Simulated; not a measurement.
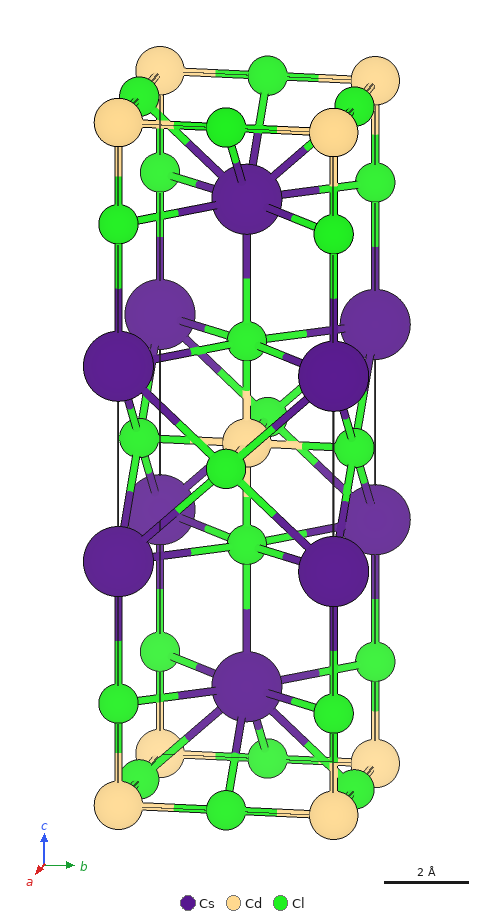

A ball-and-stick rendering, viewed slightly off an axis. The outline marks the conventional unit cell. Cell: a = 5.27 Å, b = 5.27 Å, c = 16.92 Å, α = 90.00°, β = 90.00°, γ = 90.00°.

The geometry is that of a structure as deposited in the Crystallography Open Database, scaled to 100.7 % of the listed volume, without relaxation. It was the input of a calculation with the program.

**Describe the crystal.**

The solid is Cs2CdCl4. It is body-centred tetragonal, space group I4/mmm (No. 139). Prototype: K₂NiF₄ type. Cell content: 4 Cs, 2 Cd, 8 Cl, that is 2 formula units. Cs is linked to nine Cl at about 3.5 to 3.7 Å. Each Cd has six Cl in an octahedral arrangement at about 2.5 to 2.6 Å. Cl takes two kinds of site: 4e with five Cs and one Cd in a distorted octahedral arrangement (about 3.5 to 3.7 Å to Cs, 2.5 Å to Cd); 4c with four Cs and two Cd in a distorted octahedral arrangement (about 3.6 Å to Cs, 2.6 Å to Cd). With all bonds counted the structure is a three-dimensional framework. Leaving out the bonds to Cs, what remains is CdCl4 layers parallel to (001).

Setup: DFT, PAW plane waves, PBE; plane waves up to 420 eV, k-points about 0.25 Å⁻¹ apart, Fermi-Dirac smearing of 0.017 eV, no spin polarisation.

**Predict the gap.**

An insulator at this level, with a gap of 3.50 eV on the k-mesh.

**How charged are the atoms, by the Bader scheme?**

Cs +0.86 e; Cd +1.13 e; Cl -0.73 to -0.70 e.

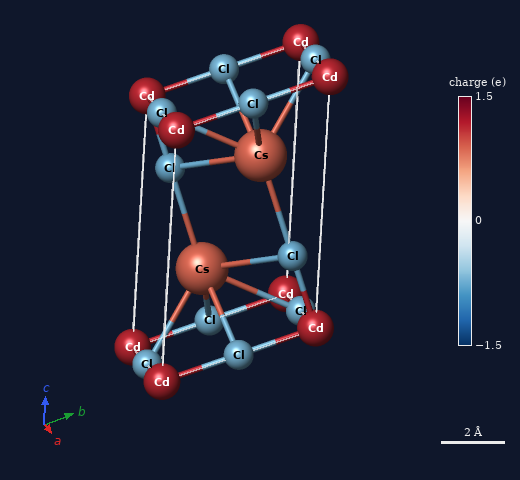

The atoms coloured by those charges. The run's cell of 7 atoms is drawn, so axes and origin can differ from the first picture.

**Is the structure in equilibrium?**

No. The largest force is 0.57 eV/Å, on Cl. The pressure is 1.6 GPa, so the cell would expand.

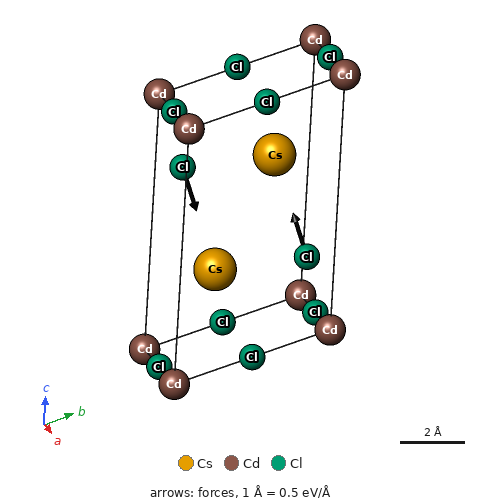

The forces as arrows. The run's cell of 7 atoms is drawn, so axes and origin can differ from the first picture.

The run behind this (7 atoms in its input) took 58 s of wall time on one thread (processor not recorded). The program was a development build.
